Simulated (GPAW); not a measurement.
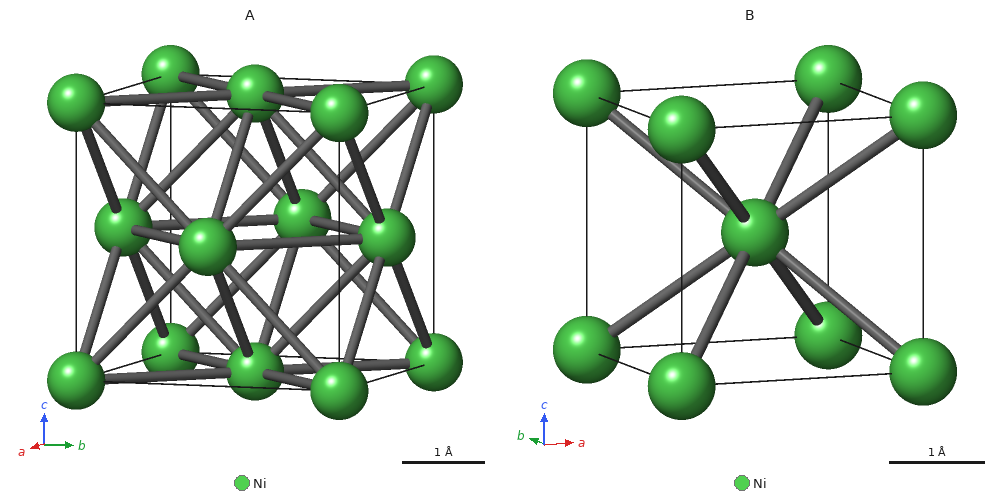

Two structures of Ni, each relaxed (cell and atoms) at zero pressure; conventional cells in solid outline, small ones repeated, each panel with its own scale. Alike in all runs: GPAW 26.7.0; functional PBEsol; dispersion D3(BJ); potentials PAW data sets generated in the run's folder for this functional; cutoff 600 eV; occupations fermi-dirac, width 0.05 eV; collinear spin, ferromagnetic start; no spin-orbit coupling.

Name the structure in each panel.

A: face-centred cubic (Cu type), Fm-3m; B: body-centred cubic (W type), Im-3m.

Rank them by energy, lowest first.

A, then B (+119 meV/atom), static energies at zero smearing.

Collect the results in a table.

| panel | space group | E − E(lowest) (meV/atom) | volume (Å³/atom) | moment (μB/atom) |
| --- | --- | --- | --- | --- |
| A | Fm-3m | 0 | 10.2 | 0.63 |
| B | Im-3m | 119 | 10.3 | 0.56 |

The starts are database entries or structure types tried for this composition, and the most stable form need not be among them. Each run keeps the magnetic state that it reached from its start.

Caveat: each step starts from the last one's moments, so a moment once lost doesn't come back; the grids may change between steps.

Cost: of two timed runs behind this (PBEsol+D3(BJ) cell relaxation), the shorter took 69 s of wall time and the longer 1.8 min, on one thread of Arm Neoverse V1 or Intel Xeon Platinum 8175M (Skylake/Cascade Lake). The hosts were shared with other jobs, which can slow a run.
